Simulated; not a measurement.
A series of calculations on BaAu₂

### Relaxation

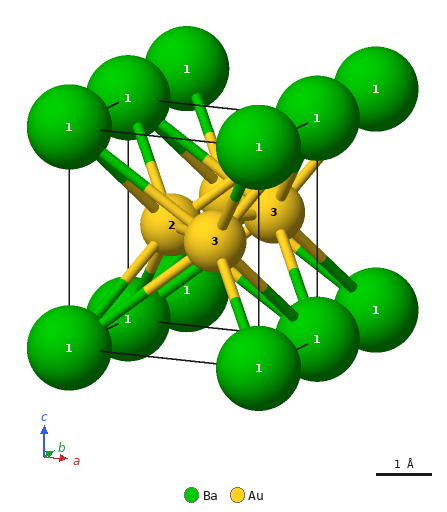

Starting structure of crystalline BaAu₂ (set up in P6/mmm). The picture is a ball-and-stick view of the cell of the calculation, repeated 1 × 2 × 1 with one cell outlined, seen slightly off an axis.

Case: relaxed at 3 GPa.

Theory: DFT PBEsol, scalar-relativistic, plane waves, PAW.

Input file:
```yaml
crystal:
  lattice:
    - [4.7387386778, 0.0, 0.0]
    - [-2.3693693389, 4.1038680769, 0.0]
    - [0.0, 0.0, 4.0702077252]
  atoms:
    - { symbol: Ba, position: [0.0, 0.0, 0.0] }
    - { symbol: Au, position: [0.3333333333, 0.6666666667, 0.5] }
    - { symbol: Au, position: [0.6666666667, 0.3333333333, 0.5] }
basis:
  ecutwfc: 420
kpoints:
  mp_grid: { grid: [12, 12, 10] }
hamiltonian:
  xc: pbesol
scf:
  occupations: { method: gaussian, width: 0.1 }
output:
  forces: true
  stress: true
  eigenvalues: true
relax:
  adjacent_minimum: "off"
  f_tol: 0.008
  max_steps: 50
  cell: { stress_tol: 0.08, p_target: 3.0 }
```

Run as
```bash
dft run input.yaml --threads 1 --pin off --max-ram 2560MiB --backend cpu --events-out ev --progress --plain --runs-dir out
```

What does the optimiser find from here?

Answer. The atoms keep their places relative to the cell (all moves are under 0.005 Å). The volume changes by −3.3 %, with a = b 4.739 → 4.765 Å (+0.5 %), c 4.070 → 3.892 Å (−4.4 %). Some distances before and after: Ba1–Au2 3.410 → 3.370 Å, Au2–Au3 2.736 → 2.751 Å. The space group stays P6/mmm (No. 191). Over 3 accepted moves (4 points after the start) the energy rises by 10.3 meV per atom. With the target pressure of 3 GPa, the enthalpy E + pV changes by −6.2 meV per atom. All forces vanish by symmetry, so only the cell relaxes. Pressure: 1.83 GPa at the start and 3.00 GPa at the end. The SCF was repeated once at an unchanged geometry on a basis and grid sized afresh for the cell, which shifted the energy by 0.1 meV per atom at most.

Step by step:

```tsv
step	E − E(0), meV/atom	pressure, GPa	volume, Å³/atom	note
0	0.00	1.83	26.385	
1	11.10	3.61	25.559	
2	10.76	3.28	25.483	
3	10.17	3.00	25.504	
4	10.29	3.00	25.504	same geometry, new basis
```

The end point in the same view:

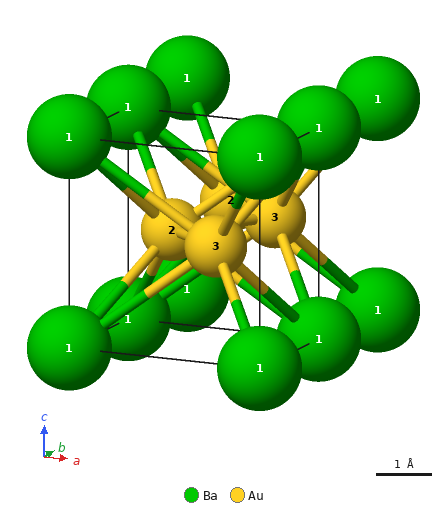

### Relaxation

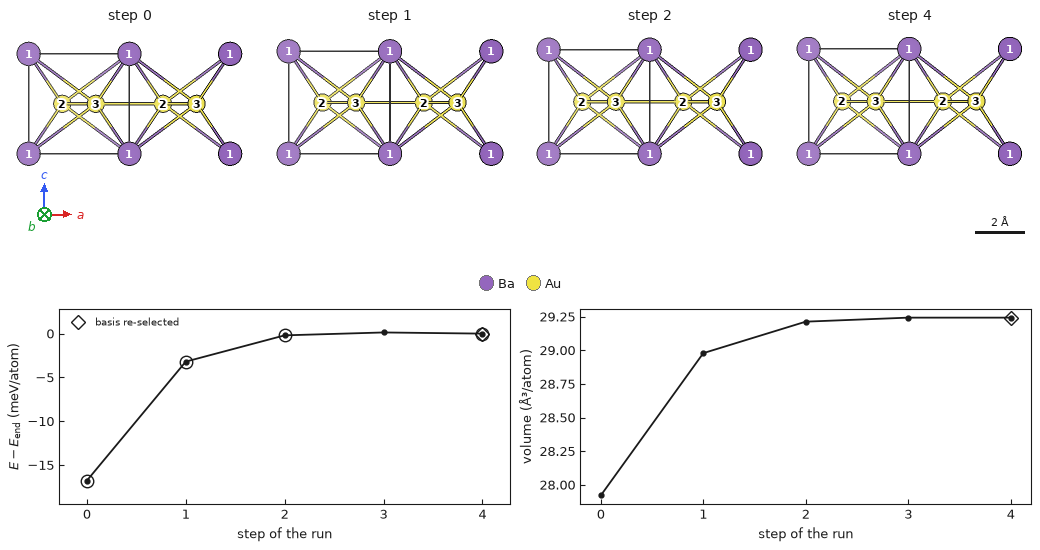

Frames of a relaxation of solid BaAu2 (set up in P6/mmm), marked on the history of the run. The picture is a ball-and-stick view of the cell of the calculation, repeated 2 × 1 × 1 with one cell outlined, seen along the b axis.

Case: relaxed at -3 GPa.

Method: DFT PBEsol, scalar-relativistic, plane waves, PAW. (plane-wave cutoff 420 eV; k-point mesh 12 × 12 × 10; occupations gaussian; smearing width 0.1 eV; target pressure -3 GPa; no spin polarisation; cell and atoms relaxed; force threshold 0.008 eV/Å; at most 50 steps)

Question: What happens along the run?

Answer: No atom moves by more than 0.005 Å relative to the cell. The drawn cell changes as follows: a = b 4.829 → 4.825 Å (−0.1 %), c 4.148 → 4.352 Å (+4.9 %); the volume changes by +4.7 %. Among the contacts that change: Ba1–Au2 3.475 → 3.535 Å. The space group stays P6/mmm (No. 191). Over 3 accepted moves (4 points after the start) the energy rises by 16.8 meV per atom. With the target pressure of -3 GPa, the enthalpy E + pV changes by −8.0 meV per atom. All forces vanish by symmetry, so only the cell relaxes. The pressure goes from −1.59 to −3.02 GPa. The SCF was repeated once at an unchanged geometry on a basis and grid sized afresh for the cell, which shifted the energy by 0.1 meV per atom at most. Energy changes below include the shifts from bases selected anew. From step 0 to 1: volume +3.8 %, energy +13.6 meV per atom. From step 1 to 2: volume +0.8 %, energy +3.0 meV per atom. From step 2 to 4: volume +0.1 %, energy +0.2 meV per atom.

| step | E − E(0), meV/atom | pressure, GPa | volume, Å³/atom | note |
| --- | --- | --- | --- | --- |
| 0 | 0.00 | -1.59 | 27.921 |  |
| 1 | 13.58 | -3.05 | 28.979 |  |
| 2 | 16.57 | -3.12 | 29.213 |  |
| 3 | 16.90 | -3.02 | 29.243 |  |
| 4 | 16.77 | -3.02 | 29.243 | same geometry, new basis |

### A change

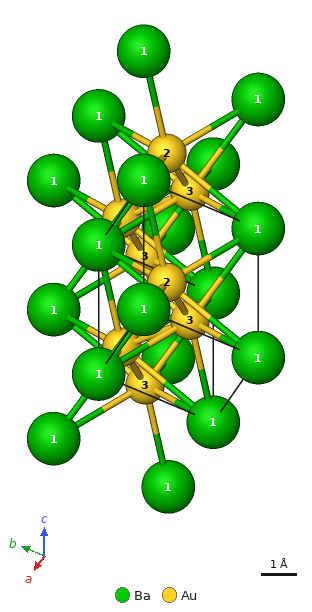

The starting point is crystalline BaAu2 (set up in P6/mmm). Style: ball-and-stick. Shown: the cell of the calculation, repeated 2 × 1 × 2 with one cell outlined, from a free direction.

The calculation used an electronic-structure code, DFT PBEsol, scalar-relativistic, plane waves, PAW. Settings: plane-wave cutoff 420 eV; occupations gaussian; smearing width 0.1 eV; no spin polarisation. The k-mesh is chosen for each cell (12×12×10, 12×12×14).

Change: The crystal is put under a hydrostatic pressure of 30 GPa. Cell and atoms are relaxed at that pressure.

Input
```yaml
crystal:
  lattice:
    - [4.6222571831, 0.0, 0.0]
    - [-2.3111285916, 4.0029921434, 0.0]
    - [0.0, 0.0, 3.2100011152]
  atoms:
    - { symbol: Ba, position: [0.0, 0.0, 0.0] }
    - { symbol: Au, position: [0.3333333333, 0.6666666667, 0.5] }
    - { symbol: Au, position: [0.6666666667, 0.3333333333, 0.5] }
basis:
  ecutwfc: 420
kpoints:
  mp_grid: { grid: [12, 12, 14] }
hamiltonian:
  xc: pbesol
scf:
  occupations: { method: gaussian, width: 0.1 }
output:
  forces: true
  stress: true
  eigenvalues: true
relax:
  adjacent_minimum: "off"
  f_tol: 0.008
  max_steps: 50
  cell: { stress_tol: 0.08, p_target: 30.0 }
```

Launched with:
```bash
dft run input.yaml --threads 1 --pin off --max-ram 2560MiB --backend cpu --events-out ev --progress --plain --runs-dir out
```

Predict the response.

Answer. It costs 539 meV per atom. (The two runs use different k-meshes.) Pressure: 0.0 GPa before, 30.0 GPa after. Cell: a = b 4.784 → 4.710 Å (−1.5 %), c 4.109 → 2.976 Å (−27.6 %). Volume −29.8 %. No atom moves by more than 0.005 Å relative to the cell. Among the bonded contacts that change: Ba–Ba 4.109 → 2.976 Å, Au–Au 4.109 → 2.976 Å, Au–Ba 3.442 → 3.100 Å, Au–Au 2.762 → 2.719 Å. The space group stays P6/mmm (No. 191).

The changed structure in the same view:

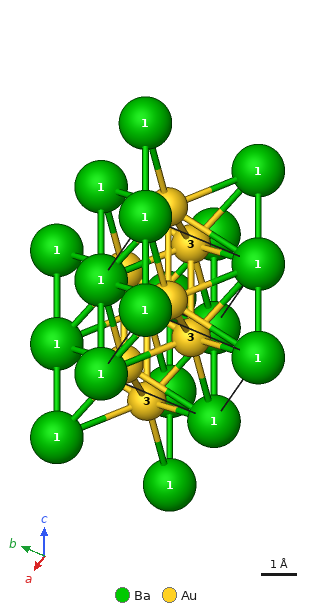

### Series

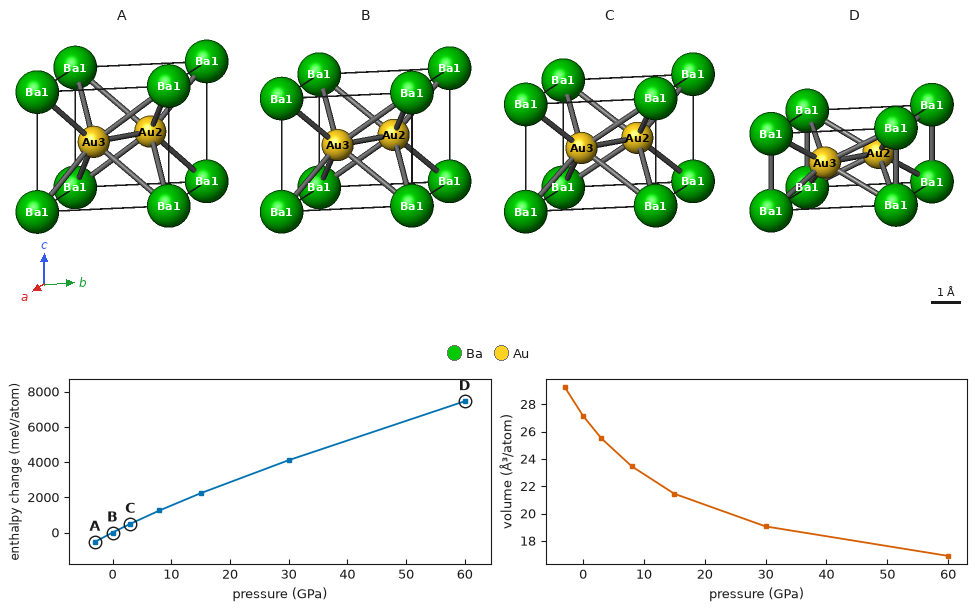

Members of a series of calculations on solid BaAu₂ (set up in P6/mmm), marked on the first curve. A ball-and-stick model of the cell of the calculation, seen slightly off an axis.

Method: DFT PBEsol, scalar-relativistic, plane waves, PAW. Settings: plane-wave cutoff 420 eV; occupations gaussian; smearing width 0.1 eV; no spin polarisation. The k-mesh is chosen for each cell (12×12×10, 12×12×12, 12×12×14).

Question: Describe the series.

Answer: The structure is relaxed at several pressures. A (pressure −3.0 GPa): enthalpy change −527 meV/atom, volume 29.24 Å³ per atom. B (pressure 0.0 GPa): enthalpy change 0.0 meV/atom, volume 27.14 Å³ per atom. C (pressure 3.0 GPa): enthalpy change 492 meV/atom, volume 25.50 Å³ per atom. D (pressure 60.0 GPa): enthalpy change 7454 meV/atom, volume 16.90 Å³ per atom. The rest compares A with D. The volume changes by −42.2 %, with a = b 4.825 → 4.578 Å (−5.1 %), c 4.352 → 2.793 Å (−35.8 %). Among the bonded contacts that change: Ba–Ba 4.352 → 2.793 Å, Au–Au 4.352 → 2.793 Å, Au–Ba 3.535 → 2.990 Å.

Timing: 7 of the runs behind this (inputs of 3 atoms) needed 65 to 90 s of wall time each (median 79 s), on one thread of Arm Neoverse V2. Of these: PBEsol cell relaxation, 65 s. The hosts were shared, so the times are rough. The program was a development build.
